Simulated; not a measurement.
Single-point calculation of TaN (part 3 of 3)

The same run, continued: TaN (P6/mmm, 6 atoms in the cell); DFT PBE, scalar-relativistic, plane waves, PAW, spin-polarised; cutoff 420 eV, 4×4×7 k-mesh, Gaussian smearing of 0.05 eV, collinear spins. The structure derives from an entry of the Crystallography Open Database. It belongs to a series of runs on one base structure; here: random orbitals: random, high filling.

Geometry of the input (Å; fractional positions):
```
5.1850  0.0000  0.0000
-2.5925  4.4903  0.0000
0.0000  0.0000  2.9080
Ta 0.0000  0.0000  0.0000
Ta 0.3333  0.6667  0.5000
Ta 0.6667  0.3333  0.5000
N  0.5000  0.0000  0.0000
N  0.5000  0.5000  0.0000
N  0.0000  0.5000  0.0000
```

### Output, continued
```
  k-point 1 ↑: bands = ["-49.5219", "-49.4736", "-49.1936", "-16.4278", "-16.4278", "-16.0399", "-16.0399", "-16.0301", "-15.8699", "-15.7472", "-15.7472", "-15.1135", "1.6617", "4.2440", "4.2440", "10.1395", "12.4685", "12.4685", "13.3384", "13.3384", "13.8190", "15.7390", "15.7390", "16.5550", "17.2505", "18.4629", "18.8679", "18.8679", "20.2135", "20.2135", "21.1561", "22.2142", "22.2142", "22.9043", "22.9043", "23.0295"]
  k-point 2 ↑: bands = ["-49.5016", "-49.4540", "-49.1777", "-16.4318", "-16.3598", "-16.3598", "-16.2319", "-15.9623", "-15.9623", "-15.7469", "-15.7469", "-15.3908", "2.7619", "3.7791", "3.7791", "11.9681", "12.1568", "12.1568", "12.3368", "13.1952", "13.1952", "15.1047", "15.1047", "17.4841", "18.1910", "18.4711", "18.4711", "19.7364", "19.7364", "20.5843", "21.7726", "22.8601", "22.8601", "23.0134", "23.0134", "23.5808"]
  k-point 57 ↓: bands = ["-49.4696", "-49.4539", "-49.1650", "-16.6815", "-16.5851", "-16.3340", "-16.2094", "-15.9933", "-15.8455", "-15.7698", "-15.7484", "-15.5845", "3.4531", "3.4965", "3.8768", "11.3361", "11.6686", "12.3871", "12.7834", "12.9868", "13.4136", "14.6122", "15.1375", "16.1621", "16.7671", "17.7043", "18.5173", "20.9129", "20.9309", "22.5123", "23.1007", "23.1480", "23.1974", "23.5078", "23.9284", "25.5365"]
Occupation matrices written to [file]
--- Löwdin populations: 6 sites ---
  site symbol       q [e]    m [muB]
     0     Ta     12.4979    -0.0000
     1     Ta     12.0728    -0.0000
     2     Ta     12.0728    -0.0000
     3      N      5.6879     0.0000
     4      N      5.6879     0.0000
     5      N      5.6879     0.0000
  spilling = 0.005422 (of n_electrons = 54.000000)
--- Occupation matrices: 3 shells (run DFT+U table (all-electron-ortho-atomic); ε = 2.00e-2, provisional) ---
  Ta0 d_5D: site group D6h (6/mmm)
  Ta0 d_5D up     Tr n = 1.9396  λ = 0.309 0.309 0.440 0.440 0.443  [2× x2-y2 0.50 E2g(1.00) | 3× z2 0.33 E1g(0.67)]
  Ta0 d_5D dn     Tr n = 1.9396  λ = 0.309 0.309 0.440 0.440 0.443  [2× x2-y2 0.50 E2g(1.00) | 3× z2 0.33 E1g(0.67)]
  specified occupation → Ta0 d_5D up: matrix, ‖Δ‖_F = 1.0227, Tr Δ = +0.0604, displaced = 1.1108, d_λ = 0.9498; orbital distance = 1.1889
  specified occupation → Ta0 d_5D dn: matrix, ‖Δ‖_F = 0.8353, Tr Δ = -1.8396, displaced = 0.9198, d_λ = 0.8353; orbital distance = 0.0000
  Ta1 d_5D: site group D3h (-6m2)
  Ta1 d_5D up     Tr n = 1.8091  λ = 0.335 0.335 0.360 0.360 0.418  [2× xz 0.50 E''(1.00) | 2× x2-y2 0.50 E'(1.00) | z2 1.00 A1'(1.00)]
  Ta1 d_5D dn     Tr n = 1.8091  λ = 0.335 0.335 0.360 0.360 0.418  [2× xz 0.50 E''(1.00) | 2× x2-y2 0.50 E'(1.00) | z2 1.00 A1'(1.00)]
  specified occupation → Ta1 d_5D up: matrix, ‖Δ‖_F = 1.0705, Tr Δ = +0.1909, displaced = 1.1479, d_λ = 0.9952; orbital distance = 1.5713
  specified occupation → Ta1 d_5D dn: matrix, ‖Δ‖_F = 0.7674, Tr Δ = -1.7091, displaced = 0.8546, d_λ = 0.7674; orbital distance = 0.0000
  Ta2 d_5D: site group D3h (-6m2)
  Ta2 d_5D up     Tr n = 1.8091  λ = 0.335 0.335 0.360 0.360 0.418  [2× xz 0.50 E''(1.00) | 2× x2-y2 0.50 E'(1.00) | z2 1.00 A1'(1.00)]
  Ta2 d_5D dn     Tr n = 1.8091  λ = 0.335 0.335 0.360 0.360 0.418  [2× xz 0.50 E''(1.00) | 2× x2-y2 0.50 E'(1.00) | z2 1.00 A1'(1.00)]
  specified occupation → Ta2 d_5D up: matrix, ‖Δ‖_F = 1.0325, Tr Δ = +0.1909, displaced = 1.1070, d_λ = 0.9952; orbital distance = 1.2955
  specified occupation → Ta2 d_5D dn: matrix, ‖Δ‖_F = 0.7674, Tr Δ = -1.7091, displaced = 0.8546, d_λ = 0.7674; orbital distance = 0.0000
  Tr n, λ and their labels are of the run-group-symmetrised matrices; stabiliser: 48 of 48 elements of G0×{1,Θ} (closed), max defect 3.0e-6 at τ = 4.2e-3
```

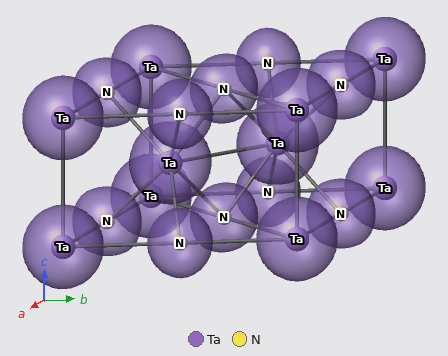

Figure 1. Isosurface of the valence charge density (pseudo) at 1 e/Å³ (purple), seen slightly off an axis. Sticks mark near contacts. The outline is the cell set on symmetry axes. At this value the density breaks into separate islands; it holds about 65 % of the electrons treated as valence (semicore included). It is pinched off along the Ta–N (2.09 Å), Ta–Ta (2.91 Å) and Ta–Ta (2.99 Å) contacts. On the grid the lowest density along these lines, outside the cores, is 0.74 e/Å³ (Ta–N, 2.09 Å), 0.34 e/Å³ (Ta–Ta, 2.91 Å) and 0.26 e/Å³ (Ta–Ta, 2.99 Å). In a PAW calculation such maps are meaningful between the atoms, not at the nuclei.

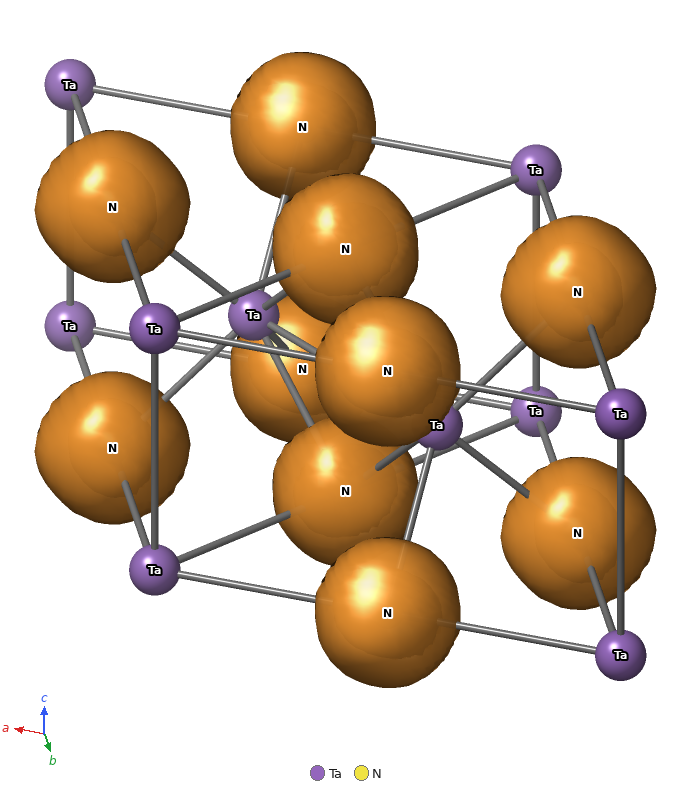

Figure 2. Isosurface of the ELF at 0.75 (orange), seen at an oblique angle. Core shells and regions of very low density are left out. Sticks mark near contacts. The outline is the cell set on symmetry axes. Values along some short contacts: Ta–N (2.09 Å): the ELF is about 0.25 at the midpoint; a polar contact without a shared pair, in a metal. Ta–Ta (2.91 Å): the ELF is about 0.40 at the midpoint (no shared electron pair).

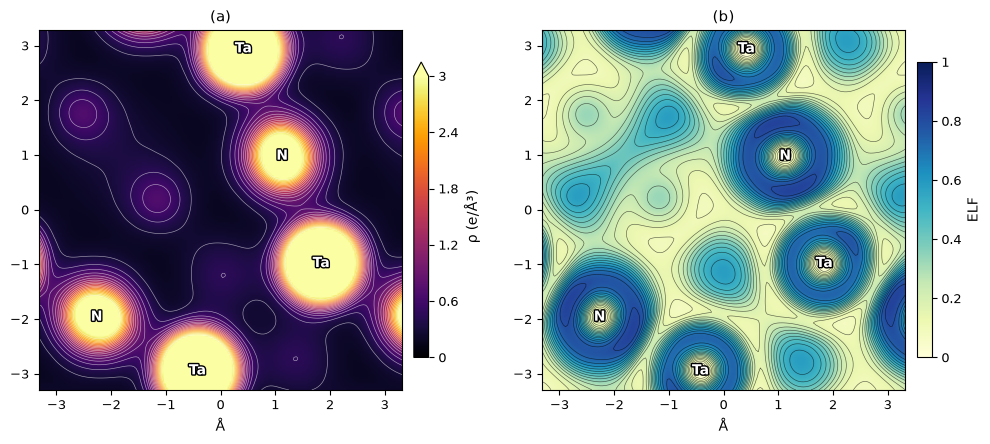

Figure 3. (a) valence electron density; (b) ELF on the (111) plane of the conventional cell. The plane passes through Ta and N nuclei. Ta–N (2.09 Å): ρ at the midpoint is about 0.75 e/Å³; the ELF is about 0.25 at the midpoint (no shared pair; the contact is polar). Ta–Ta (2.99 Å): ρ at the midpoint is about 0.26 e/Å³; the ELF is about 0.15 at the midpoint (no shared electron pair). Away from the nuclei the density in this plane falls to 0.18 e/Å³ at its lowest. The ELF has a maximum of about 0.60 in the space between the atoms. The strong features right at Ta lie inside the PAW spheres (semicore, d or f shells) and say nothing about bonding.

The run behind this (6 atoms in its input) took 21 s of wall time on 4 threads of Intel Xeon Platinum 8559C (Emerald Rapids), with a peak memory of 0.6 GiB. Launch command: `dft run input.yaml --threads 4 --pin off --max-ram 6144MiB --backend cpu --events-out ev --progress --plain --runs-dir out`. The host was shared, and the program was a development build.
